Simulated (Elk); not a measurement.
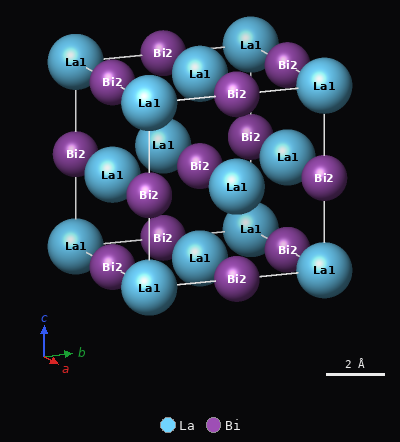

*The structure as given in the input (spheres-only view of the cell 4 times as large as that of the calculation, set on its symmetry axes, seen slightly off an axis; atoms are numbered from 1 in the order of the input).*

**Run report: LaBi, single-point calculation**

- system: LaBi (Fm-3m, 2 atoms in the cell)
- method: DFT, LDA (Perdew-Wang), all-electron APW+lo, Dirac cores, scalar-relativistic bands; ground state, no spin polarisation (Elk 11.2.3 (patched build))

The structure derives from an entry of the Crystallography Open Database.

Standard output:
```
┌─────────────────────────────────┐
│ Elk code version 11.2.3 started │
└─────────────────────────────────┘

┌──────────────────┐
│ Current task : 0 │
└──────────────────┘

Warning(gndstate): core states of species 1 leak from the muffin-tin :   0.2247696485E-03

Warning(gndstate): core states of species 2 leak from the muffin-tin :   0.6988460848E-03

┌──────────────────┐
│ Elk code stopped │
└──────────────────┘
```

INFO.OUT (set-up, first and last loops):
```
┌─────────────────────────┐
│ Elk code version 11.2.3 │
└─────────────────────────┘

All units are atomic (Hartree, Bohr, etc.)

┌─────────────────────────────────────────────────┐
│ Ground-state run starting from atomic densities │
└─────────────────────────────────────────────────┘

Lattice vectors :
   0.000000000       6.203026004       6.203026004
   6.203026004       0.000000000       6.203026004
   6.203026004       6.203026004       0.000000000

Reciprocal lattice vectors :
 -0.5064613064      0.5064613064      0.5064613064
  0.5064613064     -0.5064613064      0.5064613064
  0.5064613064      0.5064613064     -0.5064613064

Unit cell volume      :    477.3542583
Brillouin zone volume :   0.5196354890

Muffin-tin inner radius fraction :   0.1000000000E-01

Nuclei treated as point charges

Species : 1 (La)
 parameters loaded from : La.in
 name : lanthanum
 nuclear charge    :   -57.00000000
 electronic charge :    57.00000000
 atomic mass :    253209.2366
 muffin-tin radius :    2.800000000
 number of radial points in muffin-tin :   1049
 inner part over the whole radius :   0.9859371872E-02
 number on inner part of muffin-tin    :    757
 approximate nuclear radius :   0.9226798129E-04
 number of mesh points to nuclear radius :    397
 atomic positions (lattice), magnetic fields (Cartesian) :
  1 :   0.00000000  0.00000000  0.00000000    0.00000000  0.00000000  0.00000000

Species : 2 (Bi)
 parameters loaded from : Bi.in
 name : bismuth
 nuclear charge    :   -83.00000000
 electronic charge :    83.00000000
 atomic mass :    380947.9285
 muffin-tin radius :    2.800000000
 number of radial points in muffin-tin :   1049
 inner part over the whole radius :   0.9974849821E-02
 number on inner part of muffin-tin    :    761
 approximate nuclear radius :   0.1052171418E-03
 number of mesh points to nuclear radius :    412
 atomic positions (lattice), magnetic fields (Cartesian) :
  1 :   0.50000000  0.50000000  0.50000000    0.00000000  0.00000000  0.00000000

Total number of atoms per unit cell :    2
Total muffin-tin volume :    183.9046452
 ratio of muffin-tin to unit cell volume :   0.3852582060

Spin treatment :
 spin-unpolarised

Number of Bravais lattice symmetries :   48
Number of crystal symmetries         :   48
Crystal has inversion symmetry
Real symmetric eigensolver will be used

k-point grid :      8     8     8
k-point offset :    0.000000000       0.000000000       0.000000000
k-point set is reduced with full crystal symmetry group
Total number of k-points :       29

Muffin-tin radius times maximum |G+k| :    7.500000000
 using average radius
Maximum |G+k| for APW functions       :    2.678571429
Maximum (1/2)|G+k|²                   :    3.587372449
Maximum |G| for potential and density :    14.00000000
Constant for pseudocharge density :   10
 order of it for each species :   17  17
 order of it for pair densities of each species (exact exchange by exxq0 0: 18) :   11  11
Radial integration step length :    4

G-vector grid sizes :     40    40    40
Number of G-vectors :    22219

Maximum angular momentum used for
 APW functions            :    9
 outer part of muffin-tin :    7
 inner part of muffin-tin :    2

Total nuclear charge    :   -140.0000000
Total core charge       :    114.0000000
Total valence charge    :    26.00000000
Total excess charge     :    0.000000000
Total electronic charge :    140.0000000

Effective Wigner radius, rₛ :   0.9337014904

Number of empty states         :     10
Total number of valence states :     24
Total number of core states    :    114

Third-order local-orbitals added for an l without core states : T
Total number of local-orbitals :     42

Exchange-correlation functional :      3     0     0
 Perdew-Wang/Ceperley-Alder, Phys. Rev. B 45, 13244 (1992)
 gradient requirement :    0
 local density approximation (LDA)

Smearing type :    3
 Fermi-Dirac
Smearing width :   0.1000000000E-02
Effective electronic temperature (K) :    315.7750248

Mixing type :    3
 Broyden mixing, J. Phys. A: Math. Gen. 17, L317 (1984)

Kohn-Sham potential initialised from atomic data

┌──────────────────────────────┐
│ Self-consistent loop started │
└──────────────────────────────┘

┌─────────────────┐
│ Loop number : 1 │
└─────────────────┘

Energies :
 Fermi                       :     0.10652867460329
 sum of occupied eigenvalues :     -18622.164780969
 electron kinetic            :      34307.351404866
 core electron kinetic       :      34104.298587674
 Coulomb                     :     -63784.531351984
 Coulomb potential           :     -52139.654044424
 nuclear-nuclear             :     -2288.8983629305
 electron-nuclear            :     -70887.845841762
 Hartree                     :      9392.2128527088
 Madelung                    :     -37714.704329772
 xc potential                :     -789.86214141040
 exchange                    :     -570.53508833148
 correlation                 :     -14.258331699346
 electron entropic           :    -0.30687420293618E-04
 total energy                :     -30061.973397836

Charges :
 core                        :    114.0000000
 valence                     :    26.00000000
 interstitial                :    3.907532168
 muffin-tins (core leakage)
  species : 1 (La)
   atom 1                    :    54.48791814     (  0.2255728250E-03)
  species : 2 (Bi)
   atom 1                    :    81.60454969     (  0.7285986987E-03)
 total in muffin-tins        :    136.0924678
 total calculated charge     :    139.9985658
 total charge                :    140.0000000
 error                       :   0.1434171858E-02

[... loops left out ...]

┌──────────────────┐
│ Loop number : 15 │
└──────────────────┘

Energies :
 Fermi                       :     0.23072032777699
 sum of occupied eigenvalues :     -18606.314518315
 electron kinetic            :      34309.747947288
 core electron kinetic       :      34105.524450341
 Coulomb                     :     -63786.294277010
 Coulomb potential           :     -52139.753410218
 nuclear-nuclear             :     -2288.8983629305
 electron-nuclear            :     -70891.321927483
 Hartree                     :      9393.9260134044
 Madelung                    :     -37716.417571901
 xc potential                :     -776.30905538543
 exchange                    :     -570.58729634202
 correlation                 :     -14.258913164862
 electron entropic           :    -0.43301896730430E-04
 total energy                :     -30061.392582530

Charges :
 core                        :    114.0000000
 valence                     :    26.00000000
 interstitial                :    3.938570644
 muffin-tins (core leakage)
  species : 1 (La)
   atom 1                    :    54.52539957     (  0.2247696485E-03)
  species : 2 (Bi)
   atom 1                    :    81.53602979     (  0.6988460848E-03)
 total in muffin-tins        :    136.0614294
 total calculated charge     :    139.9986201
 total charge                :    140.0000000
 error                       :   0.1379883169E-02

┌──────────────────────────────┐
│ Self-consistent loop stopped │
└──────────────────────────────┘

Warning : core states of species 1 leak from the muffin-tin :   0.2247696485E-03

Warning : core states of species 2 leak from the muffin-tin :   0.6988460848E-03

Wrote STATE.OUT
```

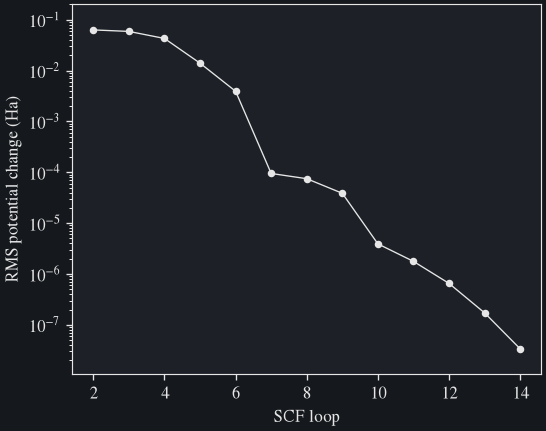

*Convergence of the self-consistent field: RMS potential change against the SCF loop.*

The residual falls at every step.

This output came from the following input.

The input (elk.in):
```
tasks
  0

xctype
  3

rgkmax
  7.5

gmaxvr
  14.0

lmaxapw
  9

lmaxo
  7

lmaxi
  2

nrmtscf
  1.5

lradstp
  4

nempty
  5

epspot
  1e-06

epsengy
  0.0001

maxscl
  150

swidth
  0.001

sppath
  './'

avec
  0.00000000000 6.20302600408 6.20302600408
  6.20302600408 0.00000000000 6.20302600408
  6.20302600408 6.20302600408 0.00000000000

atoms
  2
  'La.in'
  1
  0.000000000000 0.000000000000 0.000000000000   0.000 0.000 0.000
  'Bi.in'
  1
  0.500000000000 0.500000000000 0.500000000000   0.000 0.000 0.000

ngridk
  8 8 8
```

Launched with:
```bash
OMP_NUM_THREADS=1 elk
```

Key numbers:

| quantity | value |
| --- | --- |
| outcome | converged |
| space group (tolerance 0.01 Å) | Fm-3m (225) |
| total energy | −30061.392583 hartree |
| Fermi energy | 0.230720 hartree |
| hardware | 1 thread of Arm Neoverse V1, 24 GiB of memory available, shared host |
| wall time | 13 s |
| peak memory | 0.08 GiB |

Notes:

The program warns: core states of species 1 leak from the muffin-tin; core states of species 2 leak from the muffin-tin. Spin–orbit coupling is left out, which matters for Bi.
